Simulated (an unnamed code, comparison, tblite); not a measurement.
System: AgClO₄ (tetragonal), space group I-42m (No. 121).

Method: density functional and related methods for the ideal system with static nuclei, beside a published experiment (unnamed code).

measurement temperature 300 K.

The measurement: high-pressure X-ray diffraction, equation of state fit; powder in neon pressure medium.

Settings: LDA: 420 eV, k mesh 6×6×6, own relaxed cell; PBE: 420 eV, k mesh 6×6×6, own relaxed cell; PBE+D3(BJ): 420 eV, k mesh 6×6×6, own relaxed cell; PBEsol: 420 eV, k mesh 6×6×6, own relaxed cell; r2SCAN: 500 eV, k mesh 6×6×6, own relaxed cell.

What does the calculation give for the volume of the conventional cell by several levels of theory beside the measured value? The cases: LDA; PBE; PBE+D3(BJ); PBEsol; r2SCAN.

The measured value is 167 ± 1 Å³. Nearest: r2SCAN. From nearest to farthest: r2SCAN 165.3 (−1.0 %); PBEsol 163.9 (−1.9 %); PBE+D3(BJ) 171.8 (+2.8 %); PBE 180.8 (+8.3 %); LDA 150.8 (−9.7 %) (values in Å³). The measurement lies within the span of the levels: LDA falls short and PBE overshoots, the usual pattern of over- and underbinding; PBE lacks the dispersion attraction, which the corrected levels supply.

```json
{"source": "LDA", "cell volume (Å³)": "150.8"}
{"source": "PBE", "cell volume (Å³)": "180.8"}
{"source": "PBE+D3(BJ)", "cell volume (Å³)": "171.8"}
{"source": "PBEsol", "cell volume (Å³)": "163.9"}
{"source": "r2SCAN", "cell volume (Å³)": "165.3"}
{"source": "measured", "cell volume (Å³)": "167.0"}
```

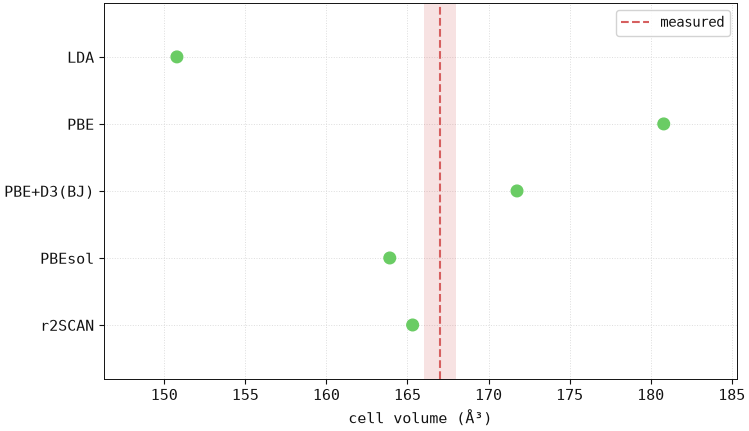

The band shows the stated uncertainty of the measurement.

Caveats: about the measurement: equation-of-state fit parameter; about the measurement and the calculation: same conventional cell with two formula units; the measured value is the zero-pressure volume of a room-temperature equation-of-state fit; runs made as convergence tests (coarser mesh, lower cutoff, thinner slab) are left out here.

Notes kept with the whole set of runs made for this paper; some concern runs or levels that aren't shown here:
- Levels with a program named in square brackets are cheap methods (force fields, semi-empirical and tight-binding models, small bases), run as shipped; force fields were fitted by their makers to measured properties of such substances, so their agreement is no prediction.
- The PBE energy-volume fit is poor and is not used.
- The PBE, coarse k mesh energy-volume fit is poor and is not used.
- The levels marked 'coarse k mesh' or 'cutoff lowered' are unconverged on purpose, to show what the saving costs.

Time and hardware: 23 of the runs behind this took 3.9 s to 7.1 min of wall time each (median 27 s), on 1 to 4 threads of various Arm Neoverse and Intel Xeon processors. Among them: PBE single point in the unnamed code (2 runs), 3.9 to 4.7 s each on 1 to 2 threads; r2SCAN cell relaxation in the unnamed code, 16 s on 4 threads; PBEsol cell relaxation in the unnamed code, 45 s on 2 threads; LDA cell relaxation in the unnamed code, 48 s on 2 threads; PBE elastic-constant run in the unnamed code, 3.8 min on one thread; r2SCAN elastic-constant run in the unnamed code, 7.1 min on 4 threads. Each time covers all that its run computed. The hosts were shared, so the times are rough. The unnamed code was a development build.
